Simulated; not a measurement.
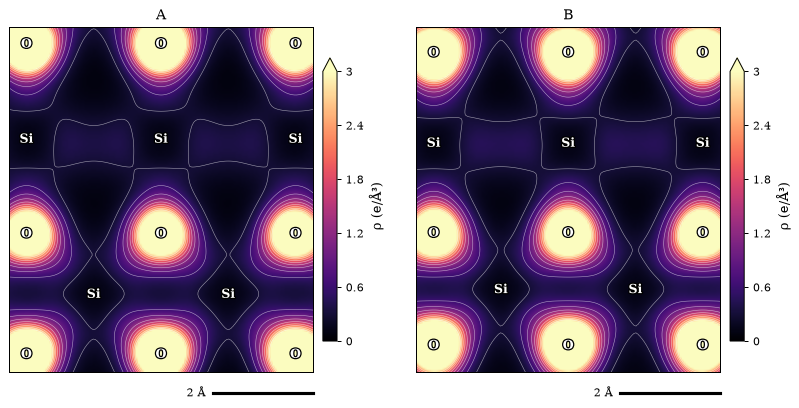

SiO$_{2}$. The valence pseudo-density of two cells that differ in size and shape, on the (11̄0) plane of each (indices in the axes of the calculation cell), at one length scale and on one colour scale: A has 8.6 Å³ an atom and B 7.7.

Space group Pnnm; a point of a scan over the structure, not its minimum; a cell that goes back to a database of computed crystals (as listed there, or changed since), not necessarily the ambient phase; PAW files of the earlier set (soft_1).

Level of theory: DFT PBE, scalar-relativistic, plane waves, PAW.

Core electrons are frozen (PAW), and the valence fields are smoothed inside the atomic spheres.

**What changes from the larger cell to the smaller?**

From the larger cell to the smaller, the shortest Si–O contact goes from 1.81 to 1.76 Å, and the density at its midpoint from 0.88 to 0.96 e/Å³; the pressure goes from −17 to 14 GPa; the Kohn–Sham gap goes from 3.8 eV to 5.9 eV.

Of two timed runs behind this (PBE single point; inputs of 6 atoms), the shorter took 3.3 s of wall time and the longer 4.2 s, on 2 threads of AMD EPYC 7R43 (Zen 3). The hosts were shared, so the times are rough. The program was a development build.
